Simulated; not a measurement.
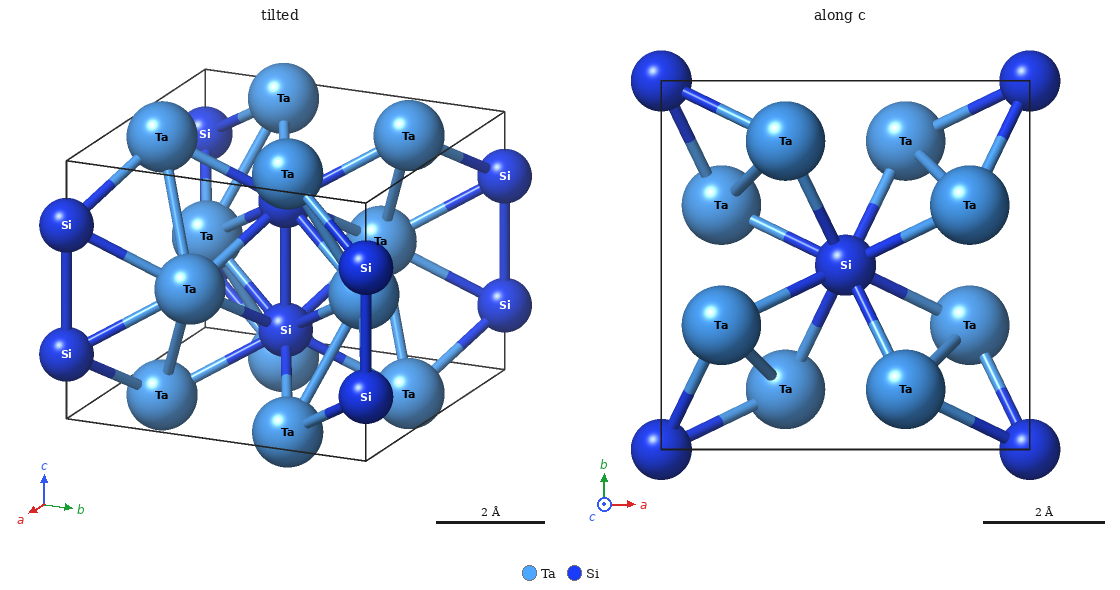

The crystal in a ball-and-stick representation, seen slightly off an axis and along the c axis. One conventional unit cell is outlined, and atoms on its boundary appear in each equivalent place. Cell: a = 6.14 Å, b = 6.14 Å, c = 5.04 Å, α = 90.00°, β = 90.00°, γ = 90.00°.

Its origin is a structure listed in the Materials Project. Earlier steps of the study, as a rule a relaxation of our own, may have changed the cell and positions, so they can lie some per cent off the listed ones. The program was used for an electronic-structure calculation on it.

State composition, symmetry and coordination.

The material is Ta2Si. Its lattice is body-centred tetragonal, its space group I4/mcm (No. 140). Cell content 8 Ta, 4 Si; Z = 4. By contacts within bonding range, the coordination numbers are Ta 7 and Si 10. Some metal-metal contacts may not be counted.

Electronic-structure method: DFT PBEsol, scalar-relativistic, plane waves, PAW. Parameters: plane-wave cutoff 420 eV, k-points about 0.16 Å⁻¹ apart, Gaussian smearing of 0.1 eV, no spin polarisation.

What does the calculation say: metal or gapped?

No gap: in this calculation bands cross the Fermi level.

What charge does Bader's analysis assign to each element?

Ta +0.57 e; Si -1.14 e.

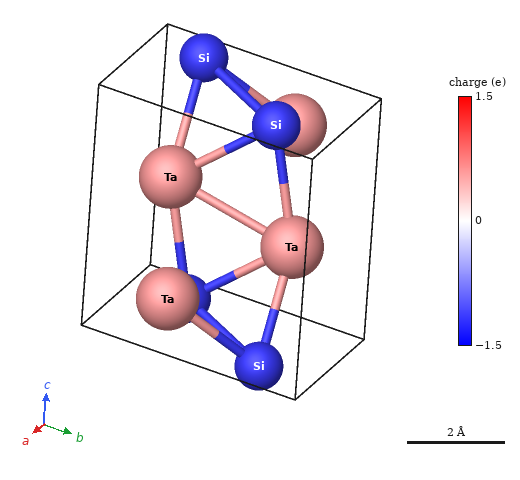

The atoms coloured by those charges. The run's cell of 6 atoms is drawn, so axes and origin can differ from the first picture.

Does this geometry sit at a stationary point of the energy?

Yes. All forces vanish to within 0.01 eV/Å. The pressure is 0.0 GPa, close to zero.

Run time: a run of the PBEsol single point behind this (6 atoms in its input) needed 2.5 min on one thread of Arm Neoverse V1, with a peak memory of 0.87 GiB. The command was `dft run input.yaml --threads 1 --pin off --max-ram 2560MiB --backend cpu --events-out ev --progress --plain --runs-dir out`. The host was shared, so the time is rough. The program was a development build.
